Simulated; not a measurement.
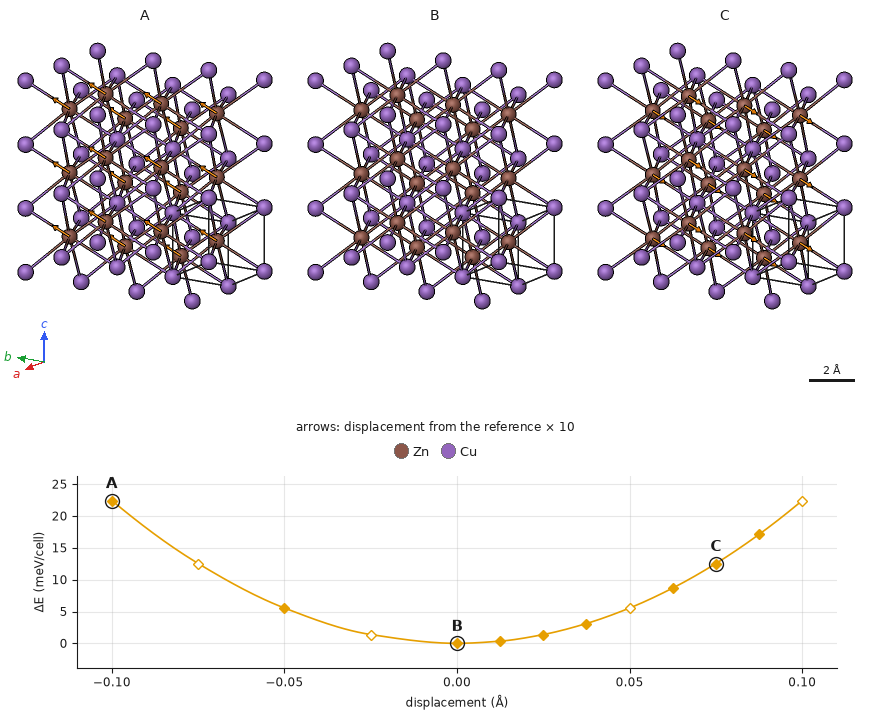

A scan of a crystal of ZnCu (Pm-3m): the whole Zn sublattice is shifted rigidly, towards the nearest copy of atom 2 (Cu) at 2.550 Å, all else fixed. The lettered frames are marked on the plot. Hollow markers are points alike by symmetry, not computed again. The picture is a ball-and-stick view of the cell of the calculation, repeated 2 × 3 × 3 with one cell outlined, seen from a free direction. Orange arrows: displacements from the reference.

The calculation used an electronic-structure code, DFT PBEsol, scalar-relativistic, plane waves, PAW. Set-up: plane-wave cutoff 420 eV; k-point mesh 16 × 16 × 16; occupations gaussian; smearing width 0.15 eV; no spin polarisation. Energies (free energies at the smearing named) are counted from the cell as listed in its source, which wasn't relaxed.

Question: Read off the main features of the energy profile.

Answer: The lowest computed point lies at the displacement 0.00 Å (0.0 meV/cell). At the ends of the scan the energy is 22.4 meV/cell (−0.10 Å) and 22.4 meV/cell (0.10 Å). A fit over the points gives a curvature at zero of about 4.4 eV/Å² per cell. The well is symmetric. At the highest point the shortest interatomic distance is 2.45 Å, against 2.55 Å in the reference. The distortion takes the space group from Pm-3m to R3m.

The computed points:

```tsv
displacement (Å)	ΔE (meV/cell)
−0.1000	22.4
−0.0750	12.5
−0.0500	5.5
−0.0250	1.4
0.0000	0.0
0.0125	0.3
0.0250	1.4
0.0375	3.1
0.0500	5.5
0.0625	8.7
0.0750	12.5
0.0875	17.1
0.1000	22.4
```

Points that are alike by symmetry were computed once.

Run times: 9 of the runs behind this (PBEsol single point; inputs of 2 atoms) took 9.9 to 21 s of wall time each (median 15 s), on one thread of Arm Neoverse N1 or Arm Neoverse V2. Launch command of the longest: `dft run input.yaml --threads 1 --pin off --max-ram 2560MiB --backend cpu --events-out ev --progress --plain --runs-dir out`. The hosts were shared with other jobs. The program was a development build.
